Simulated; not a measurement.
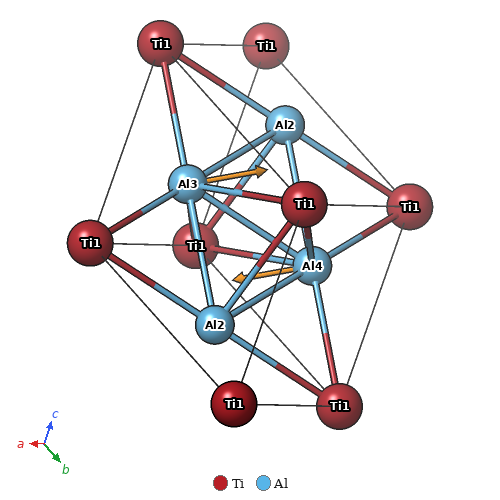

The system is TiAl3 (I4/mmm, No. 139; 4 atoms in the cell); the picture shows the reference structure; orange arrows give the pattern of the mode. The energy is mapped over a normal mode and a strain (zone-centre modes of the 4-atom cell of this scan) (x along [1 0 0], y along [0 1 0], z along [0 0 1] of the conventional cell). Coordinates scanned: (1) amplitude of mode 9 (331 cm⁻¹), largest displacement in the unstrained cell; (2) strain +e along z and -e/2 along x and y. Nothing is relaxed (the pattern is fixed in fractional coordinates). Grid: 5 × 5 points; 15 points were computed and 10 follow by symmetry. Points are written as (first, second). All energies are given in meV per cell relative to the lowest grid point. Method: DFT PBE, scalar-relativistic, plane waves, PAW. Settings: cutoff 520 eV, k-mesh 14×14×14, gaussian smearing 0.15 eV, no spin polarisation.

Its coordinates:

```
CELL_PARAMETERS angstrom
-1.92258 1.92258 4.31114
1.92258 -1.92258 4.31114
1.92258 1.92258 -4.31114
ATOMIC_POSITIONS crystal
Ti 0.00000 0.00000 0.00000
Al 0.50000 0.50000 0.00000
Al 0.75000 0.25000 0.50000
Al 0.25000 0.75000 0.50000
```

Range: amplitude of mode 9 (331 cm⁻¹), largest displacement in the unstrained cell from −0.117 to 0.117 Å; strain +e along z and -e/2 along x and y from −7.0 to 7.0 %.

### What will the energy surface look like?

The lowest grid point is at (0.000 Å, 0.0 %). No other kind of well shows on this grid. The highest grid point, (−0.117 Å, 7.0 %), lies 456 meV above the lowest.

```
second ↓, first →  −0.117  −0.059  0.000  0.059  0.117
              7.0     456     316    269    316    456
              3.5     235     109     67    109    235
              0.0     150      37      0     37    150
             −3.5     197      95     62     95    197
             −7.0     364     273    243    273    364
```

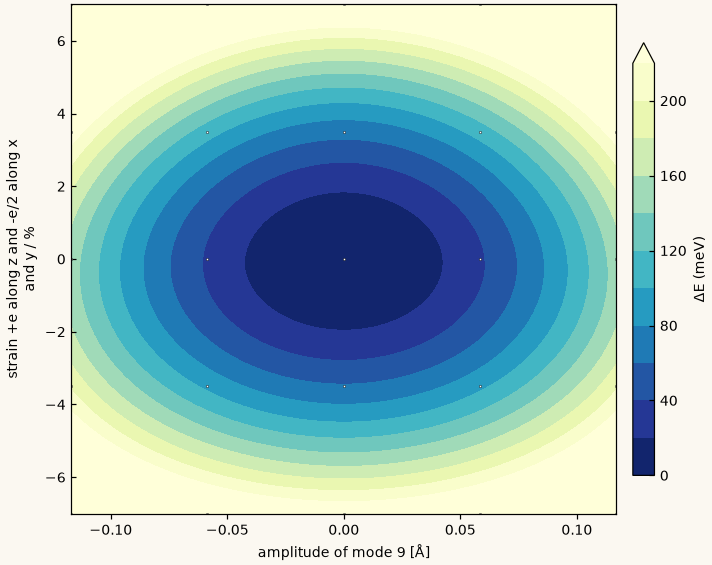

The picture shows filled contours, dots at the grid points, one colour for all values above the top of the scale. Between grid points the surface is interpolated.

Each point was launched as `dft run input.yaml --threads 2 --pin off --max-ram 4096MiB --backend cpu --events-out ev --progress --plain --runs-dir out`. The whole map (15 points run) took 12 min on 2 threads of Arm Neoverse N1 (shared host).

PAW datasets: the set soft_1.
